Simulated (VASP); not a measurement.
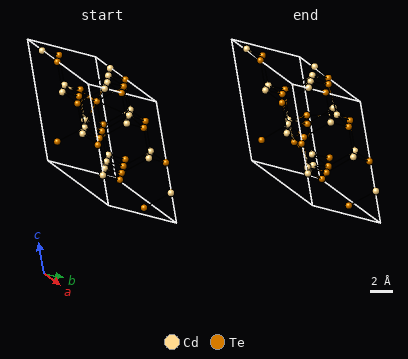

The structure of a defect cell of composition Cd$_{16}$Te$_{17}$ before (left) and after (right) a relaxation, at one scale.

A ball-and-stick model of the cell of the calculation (origin shifted), seen from a free direction.

The run lets the atoms move in a fixed cell.

Computed with VASP, Kohn-Sham DFT of a periodic cell, PBE, VASP PAW PBE potentials, recommended.

Input file:
```
SYSTEM = Cd16Te17
  PREC = Normal
  ENCUT = 450
  EDIFF = 1E-6
  ISMEAR = 0
  SIGMA = 0.01
  LREAL = Auto
  LASPH = .True.
  NELM = 80
  ALGO = Normal
  ISIF = 2
  LWAVE = .False.
  LCHARG = .False.
  GGA = PE
  IBRION = 2
  NSW = 70
  EDIFFG = -0.025
  ICORELEVEL = 1
  ISYM = 0
  LUSENCCL = .False.
```

Run as
```bash
cat potpaw_PBE.64/Cd/POTCAR potpaw_PBE.64/Te/POTCAR > POTCAR
mpirun -np 1 vasp_std > vasp.out
```

**Describe what moved and what it gained.**

The relaxation stopped without meeting its thresholds, so the last structure isn't shown to be converged. The atom that moves furthest is a Te atom (1.52 Å roughly along [−3 −2 −3]). By element the largest moves are Te 1.52 Å, Cd 0.41 Å. The lattice vectors keep their values. Near-neighbour distances that change, for instance: Cd–Te 2.913 → 4.722 Å, Te–Te 4.729 → 3.412 Å, Cd–Te 3.346 → 4.493 Å, Te–Te 2.879 → 3.888 Å. Near contacts open, among them: Cd–Te (3.35 → 4.49 Å). Bond angles that change, for instance: Cd–Te–Te 177.9° → 115.6°, Cd–Te–Te 56.7° → 114.8°, Te–Cd–Te 110.6° → 72.3°. After 69 geometry steps the energy has fallen by 3.539 eV per cell of the calculation. The largest force component goes from 2.1 to 0.029 eV/Å.

Timing: the PBE relaxation behind this (33 atoms in its input) lasted 2.1 h of wall time on one NVIDIA H100 GPU, with one MPI rank of AMD EPYC 7R13 (Zen 3). The host and GPU were shared with other jobs.
